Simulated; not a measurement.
Read the following structure.

```
Al
1.0
     2.82220    0.00000    0.00000
    -1.41110    2.44410    0.00000
     0.00000    0.00000   20.52412
Al
8
Direct
  0.00000 0.00000 0.73332
  0.00000 0.00000 0.28205
  0.66667 0.33333 0.84614
  0.66667 0.33333 0.39487
  0.00000 0.00000 0.05641
  0.00000 0.00000 0.50769
  0.33333 0.66667 0.16923
  0.33333 0.66667 0.62051
```

Question: What crystal do these data define?

Answer: The element is aluminium. It is primitive hexagonal, space group P3m1 (No. 156). The cell holds eight atoms. The contacts within bonding distance build Al layers parallel to (001).

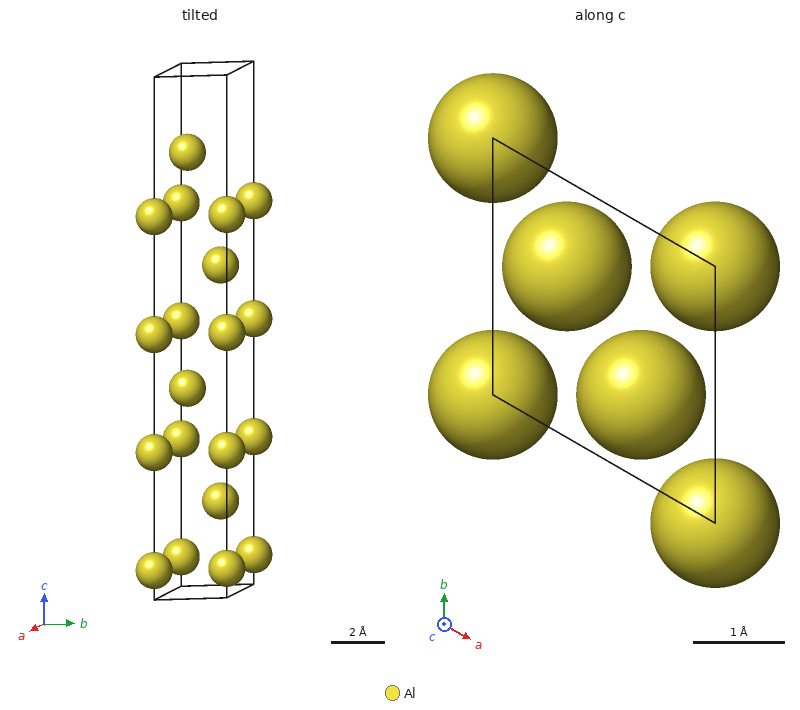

The figure gives a spheres-only picture of the atoms, viewed slightly off an axis and along the c axis. One conventional unit cell is framed, with atoms on its boundary repeated. Colours: aluminium yellow.

The structure comes from a structure listed in the Materials Project. The crystal was then opened or pressed together across a cut. A calculation with the program used it as input.

Timing: the r2SCAN single point behind this (8 atoms in its input) took 27 s of wall time on 2 threads of Intel Xeon Platinum 8259CL (Skylake/Cascade Lake), with a peak memory of 0.87 GiB. The host was shared, so the time is rough. The program was a development build.
